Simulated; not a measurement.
# Mn$_{9}$Sb$_{8}$ (cell with a defect): what the fields show

Input

```
crystal:
  lattice:
    - [8.378, 0.0, 0.0]
    - [-4.189, 7.2555608329, 0.0]
    - [0.0, 0.0, 5.69]
  atoms:
    - { symbol: Mn, position: [0.0, 0.0, 0.0], spin: 3.5 }
    - { symbol: Mn, position: [0.0, 0.5, 0.0], spin: 3.5 }
    - { symbol: Mn, position: [0.5, 0.0, 0.0], spin: 3.5 }
    - { symbol: Mn, position: [0.5, 0.5, 0.0], spin: 3.5 }
    - { symbol: Mn, position: [0.0, 0.0, 0.5], spin: 3.5 }
    - { symbol: Mn, position: [0.0, 0.5, 0.5], spin: 3.5 }
    - { symbol: Mn, position: [0.5, 0.0, 0.5], spin: 3.5 }
    - { symbol: Mn, position: [0.5, 0.5, 0.5], spin: 3.5 }
    - { symbol: Mn, position: [0.1666666667, 0.3333333333, 0.75], spin: -3.0 }
    - { symbol: Sb, position: [0.1666666667, 0.3333333333, 0.25] }
    - { symbol: Sb, position: [0.1666666667, 0.8333333333, 0.25] }
    - { symbol: Sb, position: [0.6666666667, 0.3333333333, 0.25] }
    - { symbol: Sb, position: [0.6666666667, 0.8333333333, 0.25] }
    - { symbol: Sb, position: [0.3333333333, 0.1666666667, 0.75] }
    - { symbol: Sb, position: [0.3333333333, 0.6666666667, 0.75] }
    - { symbol: Sb, position: [0.8333333333, 0.1666666667, 0.75] }
    - { symbol: Sb, position: [0.8333333333, 0.6666666667, 0.75] }
magnetization:
  spin_polarized: true
scf:
  occupations: { method: gaussian, width: 0.05 }
output:
  forces: true
  stress: false
  populations: true
  write_density: true
  write_potential: true
  elf: true
  volumetric_format: npy
hamiltonian:
  hubbard: { sites: [{ species: Mn, l: d, u_eff: 2.0 }] }
  xc: pbe
relax:
  f_tol: 0.02
kpoints:
  mp_grid: { grid: [6, 6, 8] }
```

Run with:

```sh
dft run input.yaml --threads 4 --pin off --max-ram 12288MiB --backend cpu --events-out ev --progress --plain --runs-dir out
```

The fields are those of the relaxed geometry.

Hubbard U of 2 eV on Mn d only; spin-polarised.

All numbers below come from an electronic-structure code, DFT PBE+U, scalar-relativistic, plane waves, PAW.

In a PAW calculation such maps are meaningful between the atoms, not at the nuclei.

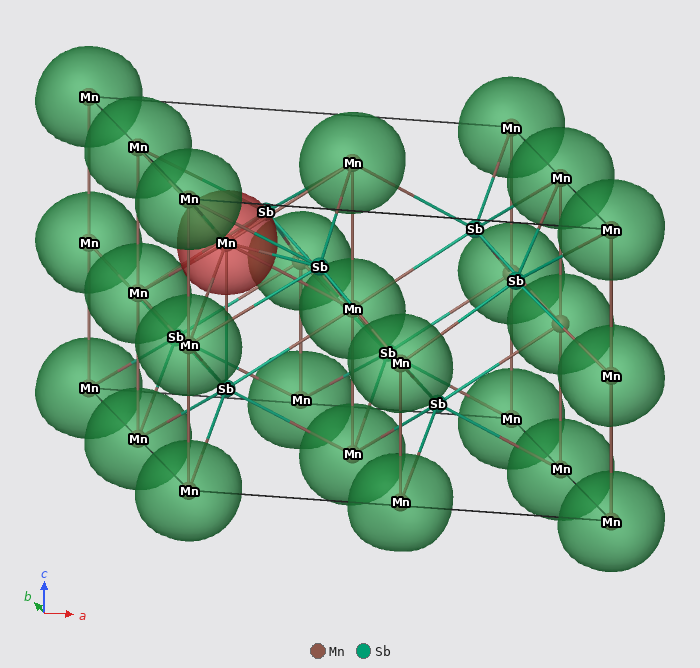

Figure 1. Isosurfaces of the spin density (up minus down) at +0.15 (green) and −0.15 e/Å³ (red), seen slightly off an axis. Sticks mark near contacts.

**Which atoms carry the moments, and with what signs?**

The largest spin moments sit on Mn: +3.9 μB (×6), +3.7 μB (×2) and −3.5 μB in one cell of 17 atoms, with smaller moments on Sb (up to −0.15 μB): ferrimagnetic (opposed moments on unlike sites) in this solution. The cell of the calculation (17 atoms) carries 26.7 μB of net spin moment.

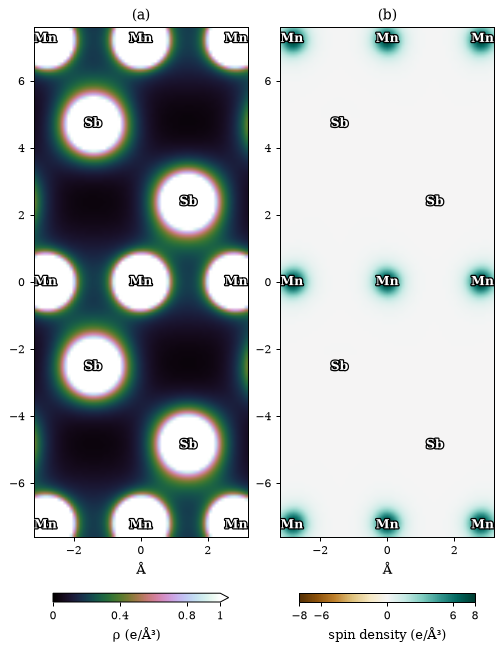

Figure 2. (a) valence charge density (pseudo); (b) spin density on the (110) plane of the calculation cell.

**Read the bonding off the picture.**

Atoms in the plane: Mn and Sb.
Mn–Sb (2.79 Å): ρ at the midpoint is about 0.31 e/Å³.
Mn–Mn (2.85 Å): ρ at the midpoint is about 0.2 e/Å³.
Mn–Sb (2.90 Å): ρ is about 0.26 e/Å³ halfway.
Between the atoms the lowest density in this plane is 0.03 e/Å³.

**Does the calculation make it a metal, or give it a gap?**

It is gapless in this calculation (a metal or semimetal).

The PBE+U relaxation behind this (17 atoms in its input) took 13 min of wall time on 4 threads of Intel Xeon Platinum 8259CL (Skylake/Cascade Lake), with a peak memory of 4.7 GiB. The host was shared, so the time is rough. The program was a development build.
